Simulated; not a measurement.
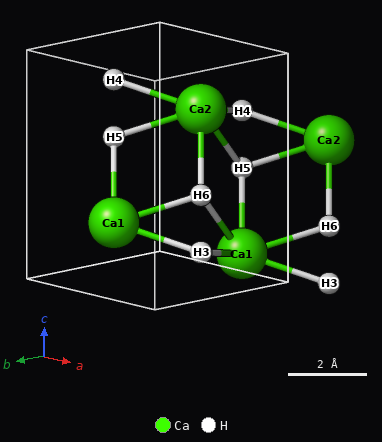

Figure 1. The input geometry (ball-and-stick view of the cell of the calculation, repeated 2 × 1 × 1, seen at an oblique angle; atoms are numbered from 1 in the order of the input).

Run report: CaH2, geometry relaxation (part 1 of 2)

CaH2 (P6₃/mmc, 6 atoms in the cell), computed with DFT PBE, scalar-relativistic, plane waves, PAW, no spin polarisation.

The structure derives from an entry of the Crystallography Open Database. It belongs to a series of runs on one base structure; here: 4 H put on empty site 3 of 1 host cells, relaxed. Figures and captions count atoms from 1; the log counts them from 0 in places.

### Log
```
Engine: dft, aarch64-unknown-linux-gnu
Pseudopotentials: kind: paw
Pseudopotential: Ca, paw, valence charge 10, recommended cutoff 420 eV (normal), Ca.paw
Pseudopotential: H, paw, valence charge 1, recommended cutoff 420 eV (normal), H.paw
Functional definition: PBE
  parameter kappa = 0.804
  parameter beta = 0.06672455060314922
  exchange = pbe_x(kappa = kappa, mu = beta*pi^2/3)
  correlation = pbe_c(beta = beta)
Crystal: 6 atoms, lattice volume = 84.597 Å³
Basis set: ecut = 420 eV, 1677 PW (Γ), exchange–correlation on 54×54×90 points (8 copies of the dense FFT grid, shifted against one another)
Bands: 18, of which v1, the nominal top of the filled ones, is band 12 counted from 1 (11 counted from 0)
Symmetry: 24 space group operations
Space group: P63/mmc (ITA 194), of the structure as read, at distance tolerance 4.4e-5 Å
k-points: 21 of 144
Non-local potential: Ca, projectors of the file, l = 0: 3, l = 1: 2, l = 2: 2
Non-local potential: H, projectors of the file, l = 0: 2, l = 1: 1
PAW form: soft (Blöchl's): semilocal exchange-correlation on the pseudo side does not see the compensation charge
PAW one-centre angular grid: Ca, 110 points (default); XC on 64 Gauss nodes
PAW one-centre angular grid: H, 110 points (default); XC on 64 Gauss nodes
Initial density: superposition of atomic densities (neutral atoms: chi_scale 0, normalization atom), corrected by the library's trained network
Initial wavefunctions: pseudopotential atomic-orbital guess
Functional: x = pbe(κ = 0.804, μ = 0.2195149727645171), c = pbe(β = 0.06672455060314922)
SCF iter   1: F=—  HF=-3698.446086 eV  |F-HF|=—  |Δ(HF+E_count)|=         —  Δρ=4.66e-3  dr2=2.25e-2  ethr=1.77e-3  ⟨swp⟩=7.6  Hψ=2365  notcnv=0
preconditioner: auto → Kerker (q_TF=auto, 2.212 Å⁻¹)  [metal: Δε(μ)=0.105 eV  Ē_g=6.345 eV  σ=0.100 eV  W_gap=0.47  n_scr=22 (ndim 8)  ℏωp=11.4 eV  f_vac=0.000  D(μ)=1.45/eV (n_scr^D=2)]
SCF iter   2: F=—  HF=-3698.449592 eV  |F-HF|=—  |Δ(HF+E_count)|=   3.51e-3  Δρ=3.03e-3  dr2=1.10e-2  ethr=9.36e-5  ⟨swp⟩=1.0  Hψ=546  notcnv=0
SCF iter   3: F=—  HF=-3698.454801 eV  |F-HF|=—  |Δ(HF+E_count)|=   5.21e-3  Δρ=6.69e-4  dr2=6.42e-4  ethr=4.60e-5  ⟨swp⟩=2.0  Hψ=468  notcnv=0
SCF iter   4: F=—  HF=-3698.455681 eV  |F-HF|=—  |Δ(HF+E_count)|=   8.81e-4  Δρ=2.82e-4  dr2=1.40e-4  ethr=2.68e-6  ⟨swp⟩=2.1  Hψ=449  notcnv=0
SCF iter   5: F=—  HF=-3698.455797 eV  |F-HF|=—  |Δ(HF+E_count)|=   1.15e-4  Δρ=7.14e-5  dr2=6.10e-6  ethr=5.85e-7  ⟨swp⟩=2.0  Hψ=433  notcnv=0
SCF iter   6: F=—  HF=-3698.455791 eV  |F-HF|=—  |Δ(HF+E_count)|=   5.70e-6  Δρ=1.81e-5  dr2=2.33e-7  ethr=2.54e-8  ⟨swp⟩=2.6  Hψ=532  notcnv=0  defer=1
SCF iter   7: F=-3698.455792 eV  HF=-3698.455792 eV  |F-HF|=1.45e-8  |Δ(HF+E_count)|=   6.69e-7  Δρ=2.67e-6  dr2=5.47e-9  ethr=4.17e-10  ⟨swp⟩=8.4  Hψ=1865  notcnv=0
SCF 1 converged in 7 iterations: F = -3698.455792 eV  dr2 = 5.47e-9
  greatest PAW one-centre occupation: 0.995 electrons in one spin orbital (limit 2), on the Ca atom at site 1 (counted from 0), in its partial waves of l = 0
relax step   1: F+E_penalty+E_count = -3698.45579179 eV  Δ(F+E_penalty+E_count) = +0.000e0 eV  max|allowed force component| = 9.997e-1 eV/Å  Δτ_max = 0.0000 Å  P = -2.102 GPa  Ω = 84.597 Å³  (7 SCF iters, dr2 threshold 1.00e-7 eV, accepted)
Crystal: 6 atoms, lattice volume = 76.731 Å³
Basis set: ecut = 420 eV, 1485 PW (Γ), exchange–correlation on 54×54×90 points (8 copies of the dense FFT grid, shifted against one another)
Initial density: handed on by an earlier stage of this run
Initial wavefunctions: those handed on with the density
iter 1 solved again at ethr=6.76e-4 eV; its pass at ethr=3.10e-3 eV (dr2=1.62e-1 eV) is discarded
SCF iter   1: F=—  HF=-3699.094869 eV  |F-HF|=—  |Δ(HF+E_count)|=         —  Δρ=1.55e-2  dr2=1.62e-1  ethr=6.76e-4  ⟨swp⟩=1.0  Hψ=2783  notcnv=0
preconditioner: auto → Resta (q_TF=auto, 2.248 Å⁻¹)  ε∞=4.2  [insulator: Δε(μ)=0.222 eV  Ē_g=6.690 eV  σ=0.100 eV  W_gap=0.58  n_scr=22 (ndim 8)  ℏωp=12.0 eV  f_vac=0.000  D(μ)=1.01/eV (n_scr^D=2)  ε∞_Penn≈4.2]
SCF iter   2: F=—  HF=-3699.069894 eV  |F-HF|=—  |Δ(HF+E_count)|=   2.50e-2  Δρ=6.84e-3  dr2=3.40e-2  ethr=6.76e-4  ⟨swp⟩=2.0  Hψ=499  notcnv=0
SCF iter   3: F=—  HF=-3699.067903 eV  |F-HF|=—  |Δ(HF+E_count)|=   1.99e-3  Δρ=1.42e-3  dr2=2.53e-3  ethr=1.42e-4  ⟨swp⟩=2.0  Hψ=432  notcnv=0
SCF iter   4: F=—  HF=-3699.069133 eV  |F-HF|=—  |Δ(HF+E_count)|=   1.23e-3  Δρ=4.25e-4  dr2=2.06e-4  ethr=1.05e-5  ⟨swp⟩=2.0  Hψ=459  notcnv=0
SCF iter   5: F=—  HF=-3699.069400 eV  |F-HF|=—  |Δ(HF+E_count)|=   2.66e-4  Δρ=8.00e-5  dr2=3.67e-6  ethr=8.56e-7  ⟨swp⟩=3.0  Hψ=587  notcnv=0
SCF iter   6: F=-3699.069404 eV  HF=-3699.069404 eV  |F-HF|=1.72e-7  |Δ(HF+E_count)|=   4.06e-6  Δρ=1.77e-5  dr2=1.80e-7  ethr=2.50e-9  ⟨swp⟩=6.4  Hψ=1824  notcnv=0
SCF 2 converged in 6 iterations: F = -3699.069404 eV  dr2 = 1.80e-7
relax step   2: F+E_penalty+E_count = -3699.06940403 eV  Δ(F+E_penalty+E_count) = -6.136e-1 eV  max|allowed force component| = 1.758e-1 eV/Å  Δτ_max = 0.1766 Å  P = +1.206 GPa  Ω = 76.731 Å³  energy of the carried Pulay correction = +4.673e-3 eV  (6 SCF iters, dr2 threshold 6.00e-7 eV, accepted)
Crystal: 6 atoms, lattice volume = 76.890 Å³
Basis set: ecut = 420 eV, 1499 PW (Γ), exchange–correlation on 54×54×90 points (8 copies of the dense FFT grid, shifted against one another)
iter 1 solved again at ethr=1.88e-5 eV; its pass at ethr=3.10e-3 eV (dr2=4.51e-3 eV) is discarded
SCF iter   1: F=—  HF=-3699.162479 eV  |F-HF|=—  |Δ(HF+E_count)|=         —  Δρ=3.13e-3  dr2=4.74e-3  ethr=1.88e-5  ⟨swp⟩=2.2  Hψ=2795  notcnv=0
preconditioner: auto → Resta (q_TF=auto, 2.247 Å⁻¹)  ε∞=4.5  [insulator: Δε(μ)=0.137 eV  Ē_g=6.435 eV  σ=0.100 eV  W_gap=0.56  n_scr=22 (ndim 8)  ℏωp=12.0 eV  f_vac=0.000  D(μ)=0.63/eV (n_scr^D=2)  ε∞_Penn≈4.5]
SCF iter   2: F=—  HF=-3699.164006 eV  |F-HF|=—  |Δ(HF+E_count)|=   1.53e-3  Δρ=1.85e-3  dr2=1.75e-3  ethr=1.88e-5  ⟨swp⟩=1.1  Hψ=380  notcnv=0
SCF iter   3: F=—  HF=-3699.165203 eV  |F-HF|=—  |Δ(HF+E_count)|=   1.20e-3  Δρ=2.30e-4  dr2=4.72e-5  ethr=7.29e-6  ⟨swp⟩=2.0  Hψ=458  notcnv=0
SCF iter   4: F=—  HF=-3699.165224 eV  |F-HF|=—  |Δ(HF+E_count)|=   2.07e-5  Δρ=1.06e-4  dr2=8.77e-6  ethr=1.97e-7  ⟨swp⟩=2.9  Hψ=620  notcnv=0
SCF iter   5: F=—  HF=-3699.165235 eV  |F-HF|=—  |Δ(HF+E_count)|=   1.15e-5  Δρ=3.47e-5  dr2=7.05e-7  ethr=3.66e-8  ⟨swp⟩=2.0  Hψ=464  notcnv=0
SCF iter   6: F=-3699.165235 eV  HF=-3699.165235 eV  |F-HF|=4.97e-8  |Δ(HF+E_count)|=   6.71e-8  Δρ=1.14e-5  dr2=9.42e-8  ethr=2.50e-9  ⟨swp⟩=5.0  Hψ=1513  notcnv=0
SCF 3 converged in 6 iterations: F = -3699.165235 eV  dr2 = 9.42e-8
relax step   3: F+E_penalty+E_count = -3699.16523537 eV  Δ(F+E_penalty+E_count) = -9.583e-2 eV  max|allowed force component| = 8.708e-2 eV/Å  Δτ_max = 0.0510 Å  P = +0.443 GPa  Ω = 76.890 Å³  energy of the carried Pulay correction = +4.574e-3 eV  (6 SCF iters, dr2 threshold 6.00e-7 eV, accepted)
Crystal: 6 atoms, lattice volume = 77.760 Å³
iter 1 solved again at ethr=8.25e-6 eV; its pass at ethr=3.10e-3 eV (dr2=1.98e-3 eV) is discarded
SCF iter   1: F=—  HF=-3699.169216 eV  |F-HF|=—  |Δ(HF+E_count)|=         —  Δρ=1.62e-3  dr2=1.96e-3  ethr=8.25e-6  ⟨swp⟩=1.9  Hψ=2359  notcnv=0
preconditioner: auto → Resta (q_TF=auto, 2.243 Å⁻¹)  ε∞=4.5  [insulator: Δε(μ)=0.169 eV  Ē_g=6.397 eV  σ=0.100 eV  W_gap=0.63  n_scr=22 (ndim 8)  ℏωp=11.9 eV  f_vac=0.009  D(μ)=0.55/eV (n_scr^D=2)  ε∞_Penn≈4.5]
SCF iter   2: F=—  HF=-3699.168886 eV  |F-HF|=—  |Δ(HF+E_count)|=   3.30e-4  Δρ=8.52e-4  dr2=5.97e-4  ethr=8.16e-6  ⟨swp⟩=1.0  Hψ=378  notcnv=0
SCF iter   3: F=—  HF=-3699.168770 eV  |F-HF|=—  |Δ(HF+E_count)|=   1.16e-4  Δρ=9.75e-5  dr2=1.37e-5  ethr=2.49e-6  ⟨swp⟩=2.0  Hψ=458  notcnv=0
SCF iter   4: F=—  HF=-3699.168777 eV  |F-HF|=—  |Δ(HF+E_count)|=   7.55e-6  Δρ=4.29e-5  dr2=2.14e-6  ethr=5.71e-8  ⟨swp⟩=2.0  Hψ=460  notcnv=0
SCF iter   5: F=-3699.168781 eV  HF=-3699.168780 eV  |F-HF|=7.37e-8  |Δ(HF+E_count)|=   3.10e-6  Δρ=7.17e-6  dr2=4.83e-8  ethr=2.50e-9  ⟨swp⟩=5.9  Hψ=1780  notcnv=0
SCF 4 converged in 5 iterations: F = -3699.168781 eV  dr2 = 4.83e-8
relax step   4: F+E_penalty+E_count = -3699.16878051 eV  Δ(F+E_penalty+E_count) = -3.545e-3 eV  max|allowed force component| = 4.527e-3 eV/Å  Δτ_max = 0.0169 Å  P = -0.023 GPa  Ω = 77.760 Å³  energy of the carried Pulay correction = +4.036e-3 eV  (5 SCF iters, dr2 threshold 6.00e-7 eV, accepted)
Basis set: ecut = 420 eV, 1499 PW (Γ), exchange–correlation on 50×50×96 points (8 copies of the dense FFT grid, shifted against one another)
Initial wavefunctions: pseudopotential atomic-orbital guess (no wavefunctions were taken with the density)
iter 1 solved again at ethr=2.42e-7 eV; its pass at ethr=3.10e-3 eV (dr2=5.81e-5 eV) is discarded
SCF iter   1: F=—  HF=-3699.167102 eV  |F-HF|=—  |Δ(HF+E_count)|=         —  Δρ=2.68e-4  dr2=3.95e-6  ethr=2.42e-7  ⟨swp⟩=2.8  Hψ=3171  notcnv=0
preconditioner: auto → Resta (q_TF=auto, 2.243 Å⁻¹)  ε∞=4.5  [insulator: Δε(μ)=0.179 eV  Ē_g=6.408 eV  σ=0.100 eV  W_gap=0.64  n_scr=22 (ndim 8)  ℏωp=11.9 eV  f_vac=0.008  D(μ)=0.53/eV (n_scr^D=2)  ε∞_Penn≈4.5]
SCF iter   2: F=—  HF=-3699.167258 eV  |F-HF|=—  |Δ(HF+E_count)|=   1.56e-4  Δρ=1.39e-4  dr2=1.07e-6  ethr=1.65e-8  ⟨swp⟩=2.0  Hψ=462  notcnv=0
SCF iter   3: F=—  HF=-3699.167330 eV  |F-HF|=—  |Δ(HF+E_count)|=   7.21e-5  Δρ=3.31e-6  dr2=3.69e-9  ethr=4.46e-9  ⟨swp⟩=2.3  Hψ=538  notcnv=0
SCF iter   4: F=-3699.167330 eV  HF=-3699.167330 eV  |F-HF|=5.38e-9  |Δ(HF+E_count)|=   1.28e-8  Δρ=1.26e-6  dr2=1.17e-9  ethr=5.76e-12  ⟨swp⟩=5.2  Hψ=1591  notcnv=0
SCF 5 converged in 4 iterations: F = -3699.167330 eV  dr2 = 1.17e-9
relax step   5: F+E_penalty+E_count = -3699.16733038 eV  Δ(F+E_penalty+E_count) = +1.450e-3 eV  max|allowed force component| = 4.719e-3 eV/Å  Δτ_max = 0.0000 Å  P = -0.047 GPa  Ω = 77.760 Å³  stress off target by 1.45e-1 GPa  SCF on the basis re-selected at this cell (its energy is not comparable with the rows above)  (4 SCF iters)
```

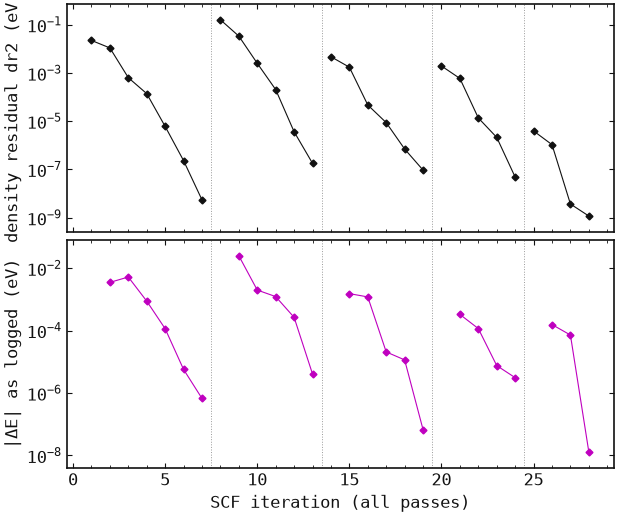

Figure 2. Convergence of the self-consistent field: density residual dr2 and size of the energy change against the SCF iteration. The dotted lines part the SCF passes of the relaxation: geometry steps, rejected trials and re-solves on a re-selected basis. The 5 passes take 4 to 7 iterations each, 28 in all.

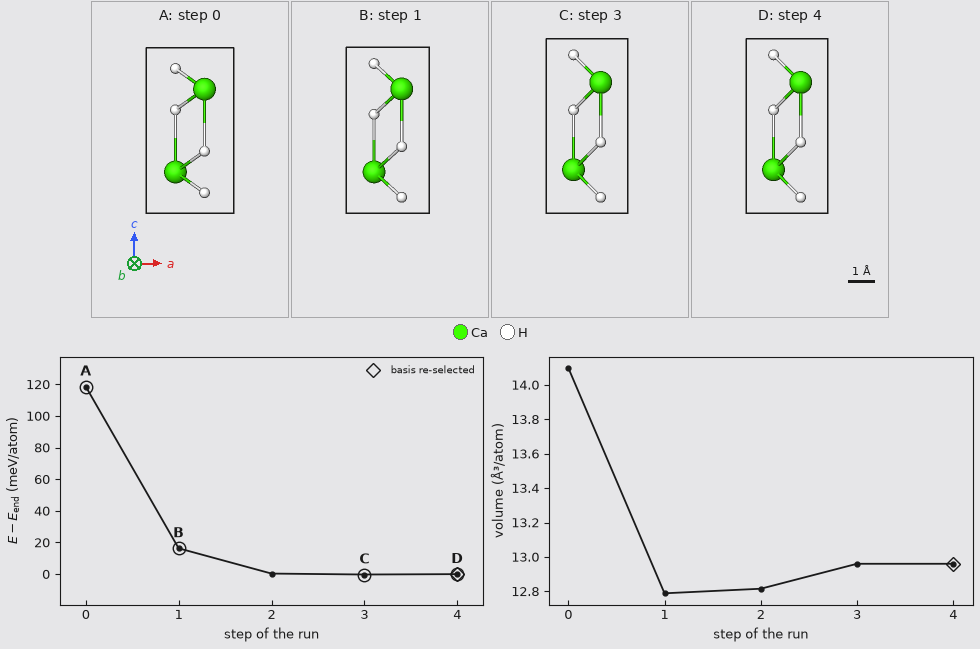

Figure 3. Frames of the relaxation (ball-and-stick view of the cell of the calculation, along the b axis) above the curves, on which the letters mark them (the first geometry is step 0 here and step 1 in the log).

The PBE cell relaxation behind this (6 atoms in its input) needed 4 s on 2 threads of Arm Neoverse V2, with a peak memory of 0.33 GiB. Launch command: `dft run input.yaml --threads 2 --pin off --max-ram 5120MiB --backend cpu --events-out ev --progress --plain --runs-dir out`. The machine was shared, and the program was a development build.
